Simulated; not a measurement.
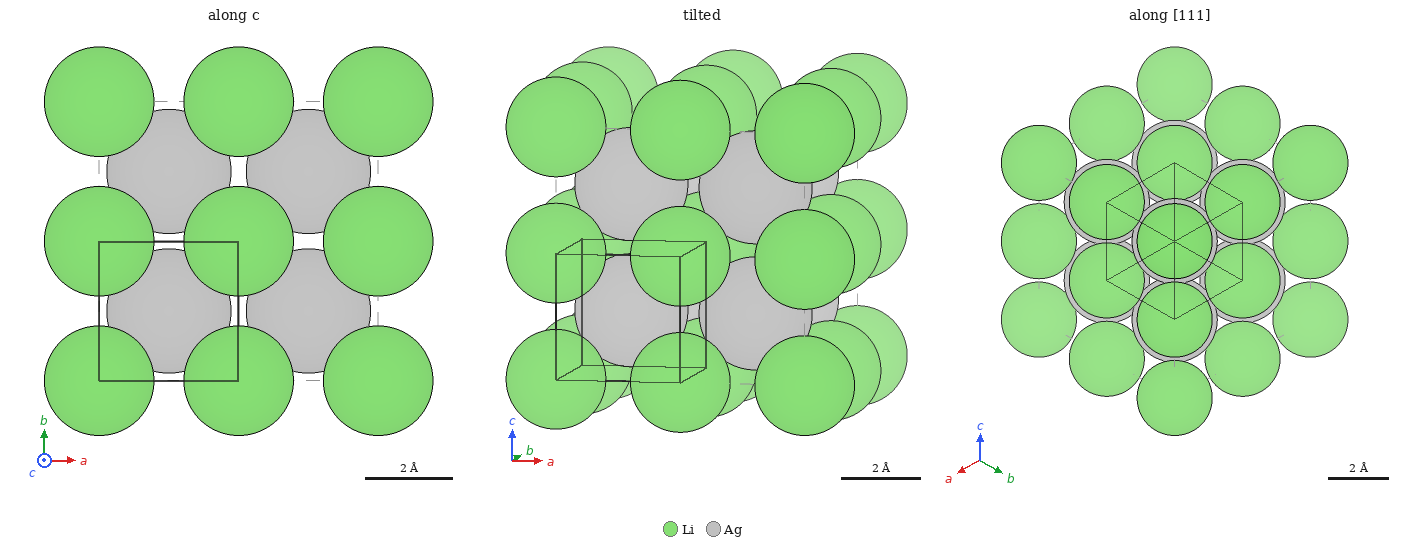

Space-filling drawing of the structure, looking along the c axis, slightly off an axis and along [111]. Solid lines give the conventional unit cell, repeated here 2×2×2 times. Cell: a = 3.230 Å, b = 3.230 Å, c = 3.230 Å, α = 90.00°, β = 90.00°, γ = 90.00°.

Explain the picture.

It has the composition LiAg. The symmetry is that of Pm-3m (No. 221), on a primitive cubic lattice. Among the common structure types it is caesium chloride (CsCl, B2) type. The cell has 2 atoms, namely 1 Li, 1 Ag. About every Li there are eight Ag in a cubic arrangement at about 2.8 Å. Around each Ag lie eight Li in a cubic arrangement at about 2.8 Å.

The model was built from a structure as deposited in the Crystallography Open Database. The cell was then strained or its atoms displaced on purpose. The program was used for an electronic-structure calculation on it.

The run behind this (2 atoms in its input) took 9.8 s (wall time) on one thread (processor not recorded). The program was a development build.
